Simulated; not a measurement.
Run report: Ti4PtSi8, geometry relaxation (part 3 of 3)

Ti4PtSi8 (slab, 13 atoms in the cell); DFT PBEsol, scalar-relativistic, plane waves, PAW, no spin polarisation; cutoff 420 eV, 8×8×1 k-mesh, Gaussian smearing of 0.1 eV. The structure derives from a Materials Project entry. The input holds or restrains some coordinates. It belongs to a series of runs on one base structure; here: Pt put at a hollow Si-Si site.

Geometry of the input (Å; fractional positions):
```
3.5170  0.0000  0.0000
0.0000  3.5556  0.0000
0.0000  0.0000  30.3829
Si 0.0000  0.2500  0.2798
Si 0.5000  0.7500  0.2800
Ti 0.5000  0.2500  0.3447
Si 0.0000  0.7500  0.3634
Si 0.0000  0.2500  0.4161
Ti 0.5000  0.7500  0.4347
Si 0.5000  0.2500  0.4999
Si 0.0000  0.7500  0.5003
Ti 0.0000  0.2500  0.5646
Si 0.5000  0.7500  0.5868
Si 0.5000  0.2500  0.6449
Ti 0.0000  0.7500  0.6498
Pt 0.0000  0.2500  0.7281
```

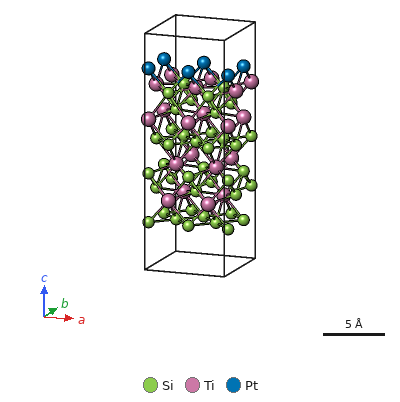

*The geometry at step 4 of the log (ball-and-stick view of the 2 × 2 repeat of the cell, with the vacuum cut short, seen slightly off an axis).*

### Output, continued
```
  k-point 0: bands = ["-94.0517", "-52.5179", "-52.3020", "-52.2224", "-52.2188", "-48.3526", "-48.3039", "-48.1620", "-29.0190", "-28.9119", "-28.9110", "-28.7491", "-28.7330", "-28.7177", "-28.6720", "-28.6406", "-28.6383", "-28.6230", "-28.6058", "-28.6021", "-8.6870", "-7.9909", "-7.2324", "-6.6747", "-4.3265", "-3.0980", "-1.0167", "-0.4351", "0.2740", "0.5055", "0.5625", "0.5865", "0.9640", "1.1358", "1.3145", "1.3935", "1.7208", "1.8114", "1.9512", "2.0365", "2.0601", "2.1615", "2.4358", "2.4439", "2.6516", "2.8449", "3.0156", "3.7040", "4.5820", "4.6619", "5.0242", "5.0770", "5.1282", "5.1515", "5.2064", "5.2075", "6.0466", "6.0754", "6.2138", "6.3191", "6.3523", "6.5178"]
  k-point 1: bands = ["-94.0516", "-52.5172", "-52.3013", "-52.2218", "-52.2183", "-48.3535", "-48.3048", "-48.1619", "-29.0178", "-28.9219", "-28.9110", "-28.7504", "-28.7405", "-28.7167", "-28.6808", "-28.6410", "-28.6398", "-28.6293", "-28.6048", "-28.6013", "-8.5029", "-7.8088", "-7.0519", "-6.5095", "-4.1796", "-2.9780", "-1.0014", "-0.5259", "-0.4070", "0.1316", "0.3243", "0.4189", "0.4955", "0.5595", "0.9054", "1.1981", "1.4336", "1.7175", "1.8711", "2.1341", "2.1869", "2.3225", "2.4105", "2.6505", "2.6578", "3.1490", "3.6243", "3.9078", "4.1490", "4.3273", "4.8899", "4.9067", "5.2053", "5.4341", "5.4358", "5.4895", "5.7546", "5.9680", "6.2456", "6.3557", "6.6789", "6.6859"]
  k-point 2: bands = ["-94.0516", "-52.5157", "-52.2998", "-52.2206", "-52.2170", "-48.3557", "-48.3070", "-48.1616", "-29.0153", "-28.9477", "-28.9087", "-28.7727", "-28.7396", "-28.7143", "-28.7015", "-28.6548", "-28.6380", "-28.6368", "-28.6031", "-28.5993", "-7.9578", "-7.2695", "-6.5219", "-6.0194", "-3.8511", "-2.9211", "-2.3013", "-1.6811", "-1.1099", "-0.8384", "-0.4152", "0.2804", "0.4153", "0.5758", "0.8309", "0.9892", "1.5432", "1.7392", "1.7407", "2.0986", "2.1422", "2.4294", "2.5194", "2.6136", "2.7152", "3.5777", "3.6771", "3.9125", "4.0072", "4.2994", "4.7727", "4.9511", "5.1730", "5.2176", "5.3763", "5.4113", "5.6146", "5.9430", "6.2805", "6.4753", "6.6306", "6.8755"]
  k-point 24: bands = ["-94.0512", "-52.5091", "-52.2932", "-52.2144", "-52.2110", "-48.3573", "-48.3094", "-48.1751", "-29.0041", "-28.9799", "-28.9696", "-28.7952", "-28.7846", "-28.7302", "-28.7192", "-28.7090", "-28.6670", "-28.6566", "-28.6402", "-28.5938", "-4.5121", "-4.4939", "-4.4123", "-4.0792", "-3.3803", "-3.3769", "-2.5517", "-2.5458", "-2.0684", "-1.9522", "-1.4288", "-1.3641", "-0.6343", "-0.3529", "-0.1308", "0.1676", "0.4117", "0.4779", "0.8727", "0.8944", "1.3189", "1.3706", "1.7370", "1.7411", "1.9822", "2.6277", "2.9682", "3.1717", "3.4914", "3.5365", "4.6483", "5.1465", "5.8024", "6.0262", "6.0615", "6.0903", "6.1226", "6.1240", "6.2086", "6.2731", "6.4290", "6.9627"]
--- Relaxed structure (7 steps of the walk, 7 accepted, 0 SCFs on fresh bases) ---
  F+E_penalty+E_count = -27255.89273489 eV   max|allowed force component| = 8.356e-3 eV/Å
  atoms:
    - { symbol: Si, position: [0.0, 0.25, 0.2797627116] }
    - { symbol: Si, position: [0.49999999999999994, 0.75, 0.280008912] }
    - { symbol: Ti, position: [0.49999999999999994, 0.25, 0.34469521129999997] }
    - { symbol: Si, position: [0.0, 0.75, 0.3633653498] }
    - { symbol: Si, position: [0.0, 0.25, 0.4160734517] }
    - { symbol: Ti, position: [0.49999999999999994, 0.75, 0.4347435901999999] }
    - { symbol: Si, position: [0.49999999999999994, 0.25, 0.4997475876352462] }
    - { symbol: Si, position: [1.0348679339468303e-19, 0.75, 0.5001290687822934] }
    - { symbol: Ti, position: [2.4235666532385172e-20, 0.25, 0.5645477002925803] }
    - { symbol: Si, position: [0.49999999999999994, 0.75, 0.5850489180639724] }
    - { symbol: Si, position: [0.49999999999999994, 0.25, 0.6461666627063111] }
    - { symbol: Ti, position: [7.789867309034811e-19, 0.75, 0.6481574221558177] }
    - { symbol: Pt, position: [1.0741712248723052e-17, 0.25, 0.7057156803360467] }
```

### Trajectory as extended XYZ (Å, eV, eV/Å), 7 frames, from step=1 to step=7
```
13
Lattice="3.5170 0.0000 0.0000 0.0000 3.5556 0.0000 0.0000 0.0000 30.3829" Properties=species:S:1:pos:R:3:forces:R:3 step=1 energy=-27254.44100
Si    0.0000    0.8889    8.5000    0.0000   0.0000  -0.3963
Si    1.7585    2.6667    8.5075    0.0000   0.0000  -0.2386
Ti    1.7585    0.8889   10.4728    0.0000   0.0000   0.9179
Si    0.0000    2.6667   11.0401    0.0000   0.0000  -0.4716
Si    0.0000    0.8889   12.6415    0.0000   0.0000   0.0732
Ti    1.7585    2.6667   13.2088    0.0000   0.0000   0.1980
Si    1.7585    0.8889   15.1874    0.0000   0.0000  -0.0153
Si    0.0000    2.6667   15.2019    0.0000   0.0000  -0.0303
Ti    0.0000    0.8889   17.1541    0.0000   0.0000   0.1152
Si    1.7585    2.6667   17.8286    0.0000   0.0000  -0.3579
Si    1.7585    0.8889   19.5948    0.0000   0.0000   0.4612
Ti    0.0000    2.6667   19.7423    0.0000   0.0000   2.6644
Pt    0.0000    0.8889   22.1223    0.0000   0.0000  -2.9203
13
Lattice="3.5170 0.0000 0.0000 0.0000 3.5556 0.0000 0.0000 0.0000 30.3829" Properties=species:S:1:pos:R:3:forces:R:3 step=2 energy=-27255.28726
Si    0.0000    0.8889    8.5000    0.0000   0.0000  -0.3997
Si    1.7585    2.6667    8.5075    0.0000   0.0000  -0.2321
Ti    1.7585    0.8889   10.4728    0.0000   0.0000   0.9193
Si    0.0000    2.6667   11.0401    0.0000   0.0000  -0.4826
Si    0.0000    0.8889   12.6415    0.0000   0.0000   0.0529
Ti    1.7585    2.6667   13.2088    0.0000   0.0000   0.2465
Si    1.7585    0.8889   15.1888    0.0000   0.0000   0.0223
Si    0.0000    2.6667   15.2026    0.0000   0.0000   0.0052
Ti    0.0000    0.8889   17.1645    0.0000   0.0000   0.3490
Si    1.7585    2.6667   17.8458    0.0000   0.0000  -0.0433
Si    1.7585    0.8889   19.6210    0.0000   0.0000   0.4138
Ti    0.0000    2.6667   19.8716    0.0000   0.0000   1.6623
Pt    0.0000    0.8889   21.9273    0.0000   0.0000  -2.5119
13
Lattice="3.5170 0.0000 0.0000 0.0000 3.5556 0.0000 0.0000 0.0000 30.3829" Properties=species:S:1:pos:R:3:forces:R:3 step=3 energy=-27255.74121
Si    0.0000    0.8889    8.5000    0.0000   0.0000  -0.4060
Si    1.7585    2.6667    8.5075    0.0000   0.0000  -0.2369
Ti    1.7585    0.8889   10.4728    0.0000   0.0000   0.9332
Si    0.0000    2.6667   11.0401    0.0000   0.0000  -0.4828
Si    0.0000    0.8889   12.6415    0.0000   0.0000   0.0485
Ti    1.7585    2.6667   13.2088    0.0000   0.0000   0.3432
Si    1.7585    0.8889   15.1968    0.0000   0.0000   0.0728
Si    0.0000    2.6667   15.2094    0.0000   0.0000   0.0723
Ti    0.0000    0.8889   17.1963    0.0000   0.0000   0.2753
Si    1.7585    2.6667   17.8608    0.0000   0.0000   0.2048
Si    1.7585    0.8889   19.6475    0.0000   0.0000   0.2432
Ti    0.0000    2.6667   19.9627    0.0000   0.0000  -0.2616
Pt    0.0000    0.8889   21.7323    0.0000   0.0000  -0.8075
13
Lattice="3.5170 0.0000 0.0000 0.0000 3.5556 0.0000 0.0000 0.0000 30.3829" Properties=species:S:1:pos:R:3:forces:R:3 step=4 energy=-27255.85196
Si    0.0000    0.8889    8.5000    0.0000   0.0000  -0.4087
Si    1.7585    2.6667    8.5075    0.0000   0.0000  -0.2510
Ti    1.7585    0.8889   10.4728    0.0000   0.0000   0.9667
Si    0.0000    2.6667   11.0401    0.0000   0.0000  -0.4761
Si    0.0000    0.8889   12.6415    0.0000   0.0000   0.0691
Ti    1.7585    2.6667   13.2088    0.0000   0.0000   0.5057
Si    1.7585    0.8889   15.2179    0.0000   0.0000  -0.0095
Si    0.0000    2.6667   15.2303    0.0000   0.0000   0.0032
Ti    0.0000    0.8889   17.2283    0.0000   0.0000  -0.3054
Si    1.7585    2.6667   17.8406    0.0000   0.0000   0.0683
Si    1.7585    0.8889   19.6115    0.0000   0.0000   0.2132
Ti    0.0000    2.6667   19.8358    0.0000   0.0000  -0.4448
Pt    0.0000    0.8889   21.5378    0.0000   0.0000   0.0690
13
Lattice="3.5170 0.0000 0.0000 0.0000 3.5556 0.0000 0.0000 0.0000 30.3829" Properties=species:S:1:pos:R:3:forces:R:3 step=5 energy=-27255.88212
Si    0.0000    0.8889    8.5000    0.0000   0.0000  -0.4047
Si    1.7585    2.6667    8.5075    0.0000   0.0000  -0.2508
Ti    1.7585    0.8889   10.4728    0.0000   0.0000   0.9542
Si    0.0000    2.6667   11.0401    0.0000   0.0000  -0.4714
Si    0.0000    0.8889   12.6415    0.0000   0.0000   0.0412
Ti    1.7585    2.6667   13.2088    0.0000   0.0000   0.0701
Si    1.7585    0.8889   15.1741    0.0000   0.0000   0.0026
Si    0.0000    2.6667   15.1881    0.0000   0.0000  -0.0026
Ti    0.0000    0.8889   17.1420    0.0000   0.0000  -0.0213
Si    1.7585    2.6667   17.7553    0.0000   0.0000  -0.0567
Si    1.7585    0.8889   19.5328    0.0000   0.0000   0.2045
Ti    0.0000    2.6667   19.6939    0.0000   0.0000  -0.1455
Pt    0.0000    0.8889   21.4084    0.0000   0.0000   0.0796
13
Lattice="3.5170 0.0000 0.0000 0.0000 3.5556 0.0000 0.0000 0.0000 30.3829" Properties=species:S:1:pos:R:3:forces:R:3 step=6 energy=-27255.89217
Si    0.0000    0.8889    8.5000    0.0000   0.0000  -0.4026
Si    1.7585    2.6667    8.5075    0.0000   0.0000  -0.2508
Ti    1.7585    0.8889   10.4728    0.0000   0.0000   0.9452
Si    0.0000    2.6667   11.0401    0.0000   0.0000  -0.4685
Si    0.0000    0.8889   12.6415    0.0000   0.0000   0.0532
Ti    1.7585    2.6667   13.2088    0.0000   0.0000   0.0770
Si    1.7585    0.8889   15.1794    0.0000   0.0000   0.0199
Si    0.0000    2.6667   15.1904    0.0000   0.0000   0.0279
Ti    0.0000    0.8889   17.1483    0.0000   0.0000   0.0207
Si    1.7585    2.6667   17.7688    0.0000   0.0000   0.0566
Si    1.7585    0.8889   19.6297    0.0000   0.0000  -0.0056
Ti    0.0000    2.6667   19.6986    0.0000   0.0000  -0.0541
Pt    0.0000    0.8889   21.4470    0.0000   0.0000  -0.0183
13
Lattice="3.5170 0.0000 0.0000 0.0000 3.5556 0.0000 0.0000 0.0000 30.3829" Properties=species:S:1:pos:R:3:forces:R:3 step=7 energy=-27255.89274
Si    0.0000    0.8889    8.5000    0.0000   0.0000  -0.4028
Si    1.7585    2.6667    8.5075    0.0000   0.0000  -0.2522
Ti    1.7585    0.8889   10.4728    0.0000   0.0000   0.9470
Si    0.0000    2.6667   11.0401    0.0000   0.0000  -0.4662
Si    0.0000    0.8889   12.6415    0.0000   0.0000   0.0594
Ti    1.7585    2.6667   13.2088    0.0000   0.0000   0.1117
Si    1.7585    0.8889   15.1838    0.0000   0.0000   0.0042
Si    0.0000    2.6667   15.1954    0.0000   0.0000   0.0049
Ti    0.0000    0.8889   17.1526    0.0000   0.0000  -0.0084
Si    1.7585    2.6667   17.7755    0.0000   0.0000   0.0044
Si    1.7585    0.8889   19.6324    0.0000   0.0000  -0.0018
Ti    0.0000    2.6667   19.6929    0.0000   0.0000  -0.0030
Pt    0.0000    0.8889   21.4417    0.0000   0.0000   0.0029
```

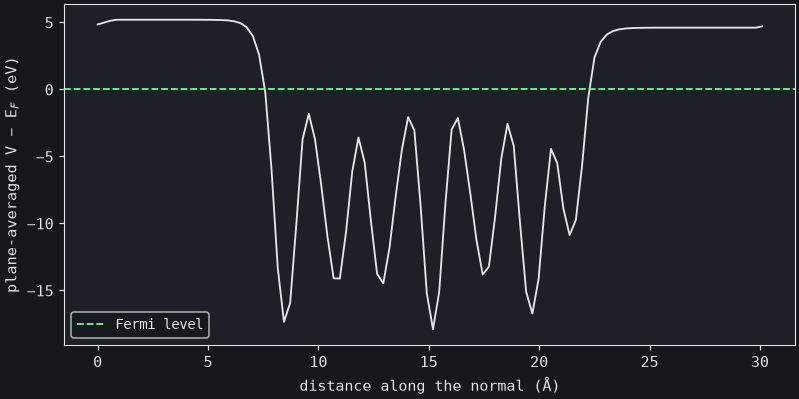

*Plane average of the electrostatic potential energy of an electron across the cell, from the Fermi level.*

The vacuum level lies 4.61 eV above the Fermi level on the upper side and 5.20 eV on the lower.

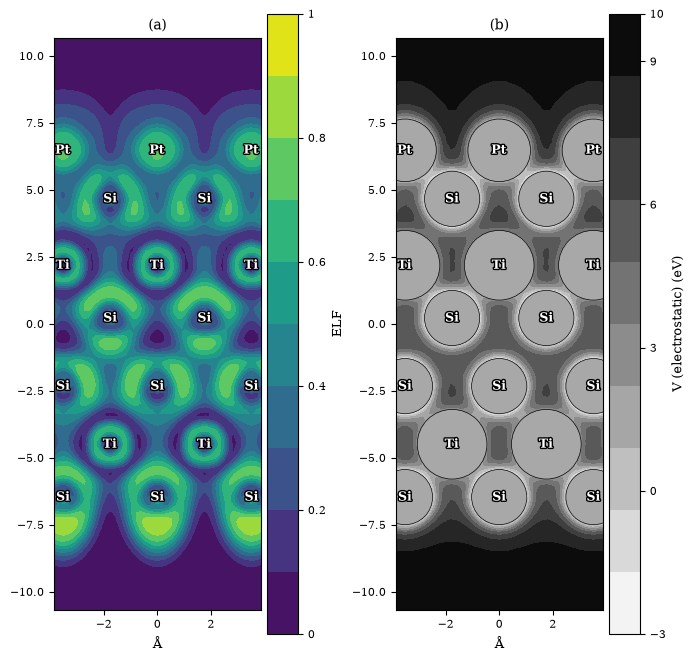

*(a) ELF; (b) electrostatic potential energy of an electron on the (010) plane of the calculation cell, a cut from vacuum to vacuum. Grey discs, where drawn, cover atomic cores.*

Si–Pt (2.52 Å): the ELF is about 0.45 at the midpoint. The strong features right at Ti and Pt lie inside the PAW spheres (semicore, d or f shells) and say nothing about bonding. In a PAW calculation such maps are meaningful between the atoms, not at the nuclei.

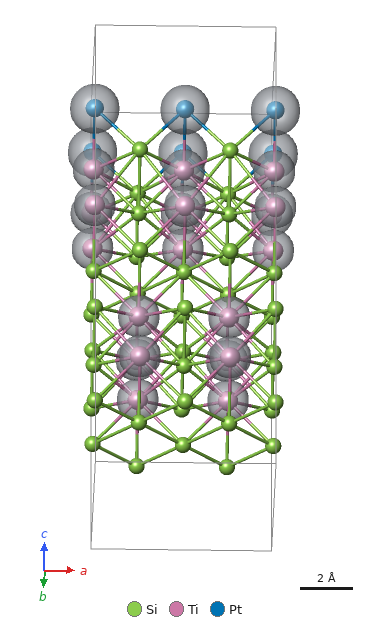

*Isosurface of the valence pseudo-density at 1 e/Å³ (grey), seen at an oblique angle. Sticks mark near contacts.*

At this value the density breaks into separate islands; it holds about 45 % of the electrons treated as valence (semicore included). It is pinched off along the Si–Si (2.39 Å), Ti–Pt (2.49 Å), Ti–Si (2.50 Å) and Si–Pt (2.52 Å) contacts. On the grid the lowest density along these lines, outside the cores, is 0.44 e/Å³ (Si–Si, 2.39 Å), 0.47 e/Å³ (Ti–Pt, 2.49 Å), 0.36 e/Å³ (Ti–Si, 2.50 Å) and 0.44 e/Å³ (Si–Pt, 2.52 Å).

The PBEsol relaxation behind this (13 atoms in its input) took 6.4 min of wall time on one thread of Intel Xeon Platinum 8488C (Sapphire Rapids), with a peak memory of 0.84 GiB. The command was `dft run input.yaml --threads 1 --pin off --max-ram 2560MiB --backend cpu --events-out ev --progress --plain --runs-dir out`. The host was shared with other jobs. The program was a development build.
